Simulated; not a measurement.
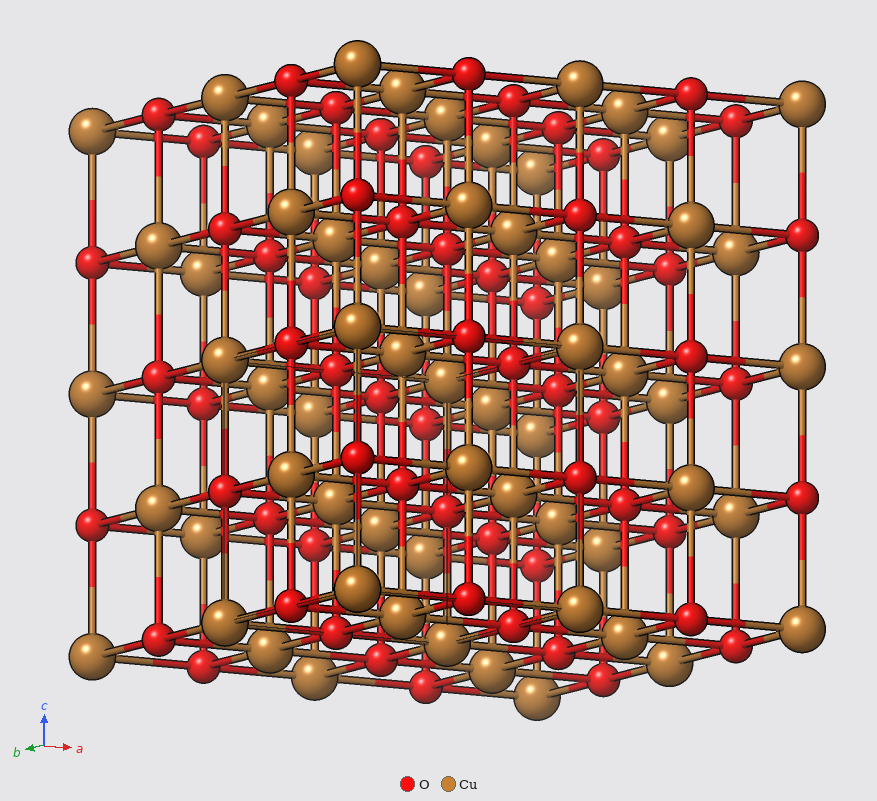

Structure drawing (ball-and-stick), viewed from a general direction. Solid lines give the drawn cell (a repeat of the simulation cell), repeated here 2×2×2 times. Cell: a = 4.021 Å, b = 4.021 Å, c = 4.127 Å, α = 90.00°, β = 90.00°, γ = 90.00°.

- The stoichiometry is CuO.
- Strictly the space group is I4/mmm (No. 139, within 0.01 Å). It is a distorted form of a face-centred cubic structure, space group Fm-3m (No. 225) within 0.25 Å: rock salt (NaCl type).
- One cell contains 4 Cu, 4 O, 8 atoms in all.
- O is coordinated by six Cu in an octahedral arrangement at about 2.0 to 2.1 Å. Cu is linked to six O in an octahedral arrangement at about 2.0 to 2.1 Å. Some metal-metal contacts may not be counted.
- The bonds build a three-dimensional framework.

The cell started as a structure listed in the Materials Project. The cell was then strained or its atoms displaced on purpose. A calculation with the program used it as input.

At this level of theory the cell isn't at rest (compressed, at 33 GPa), so its distances can differ from those at equilibrium, the more so the softer the solid.

Cost: the PBE single point behind this (2 atoms in its input) needed 9.6 s on one thread (processor not recorded). The program was a development build.
